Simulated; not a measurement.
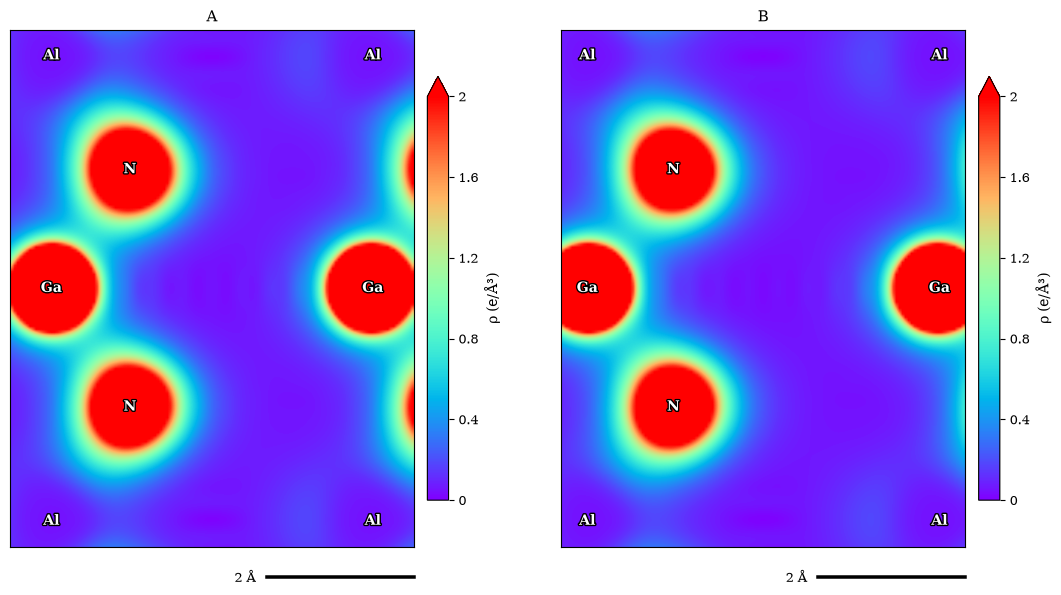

AlGa₃N₄. The valence pseudo-density of two cells that differ in size and shape, on the (011̄) plane of each (indices in the axes of the calculation cell), at one length scale and on one colour scale: B has 11.9 Å³ an atom and A 10.9.

Space group P-4; a point of a scan over the structure, not its minimum; a cell that goes back to a database of computed crystals (as listed there, or changed since), not necessarily the ambient phase; PAW files of the earlier set (soft_1).

These are results of an electronic-structure code, DFT PBEsol, scalar-relativistic, plane waves, PAW, not measurements.

The larger cell:

```
Al Ga N
1.0
     4.78031    0.00000    0.00000
     0.00000    4.46758    0.00000
     0.00000    0.00000    4.46758
Al Ga N
1 3 4
Direct
  0.00000 0.00000 0.00000
  0.46313 0.50000 0.00000
  0.53687 0.00000 0.50000
  0.00000 0.50000 0.50000
  0.75505 0.74367 0.23358
  0.75505 0.25633 0.76642
  0.24495 0.76642 0.74367
  0.24495 0.23358 0.25633
```

The smaller cell: a = 4.363 Å, b = 4.468 Å, c = 4.468 Å, α = 90.00°, β = 90.00°, γ = 90.00°.

Q: What changes from the larger cell to the smaller?

A: From the larger cell to the smaller, the shortest Al–N contact goes from 1.94 to 1.88 Å, and the density at its midpoint from 0.64 to 0.7 e/Å³; the pressure goes from −11 to 4.4 GPa; the Kohn–Sham gap goes from 1.7 eV to 2.3 eV.

Time and hardware: of two timed runs behind this (PBEsol single point; inputs of 8 atoms), the shorter took 28 s of wall time and the longer 36 s, on 2 threads of Arm Neoverse N1. Launch command: `dft run input.yaml --threads 2 --pin off --max-ram 4096MiB --backend cpu --events-out ev --progress --plain --runs-dir out`. The hosts were shared with other jobs. The program was a development build.
